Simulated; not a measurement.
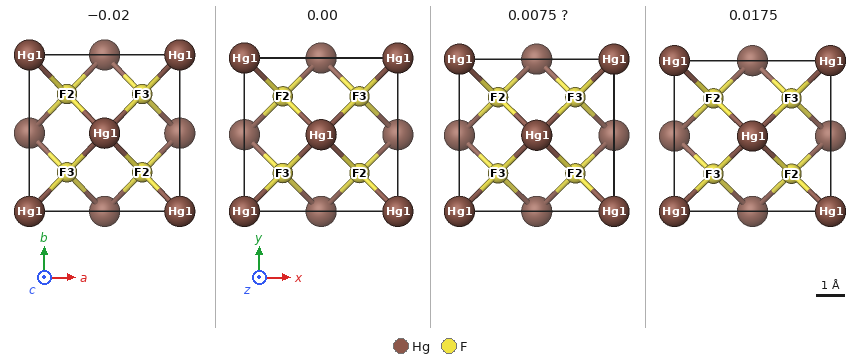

A scan of solid HgF$_{2}$ (Fm-3m): the cell is strained along x and oppositely along y, with the atoms kept at their fractional coordinates. x, y and z are the Cartesian axes of the input. Style: ball-and-stick. Shown: the conventional cell (4 times the calculation's cell), along the c axis. Lengths and directions refer to the drawn axes.

Level of theory: DFT r2SCAN, scalar-relativistic, plane waves, PAW. (plane-wave cutoff 500 eV; k-point mesh 8 × 8 × 8; occupations gaussian; smearing width 0.05 eV; no spin polarisation). Energies (free energies at the smearing named) are counted from the cell as listed in its source, which wasn't relaxed.

| strain | E − E(ref) (meV/atom) |
| --- | --- |
| −0.0200 | 2.82 |
| −0.0100 | 0.69 |
| 0.0000 | 0.00 |
| 0.0050 | 0.16 |
| 0.0075 | ? |
| 0.0125 | 1.09 |
| 0.0150 | 1.58 |
| 0.0175 | 2.15 |

Fill in the missing row.

Answer. A straight line between the two neighbours gives 0.47 meV/atom. A cubic through the four nearest rows (0.0000, 0.0050, 0.0125, 0.0150) gives, with Lagrange weights, (−0.1000)(0.00) + (0.7500)(0.16) + (0.6000)(1.09) + (−0.2500)(1.58) = 0.38 meV/atom. The calculation gives 0.38 meV/atom, so the cubic is right to the digits shown and the straight line 0.09 meV/atom too high, as the curve bends upwards here.

The whole profile:

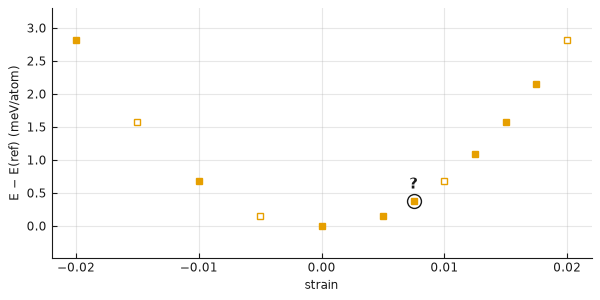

Timing: 8 of the runs behind this (r2SCAN single point; inputs of 3 atoms) took 5.5 to 16 s of wall time each (median 11 s), on one thread of Arm Neoverse V1 (where recorded). Some hosts were shared with other jobs. The program was a development build.
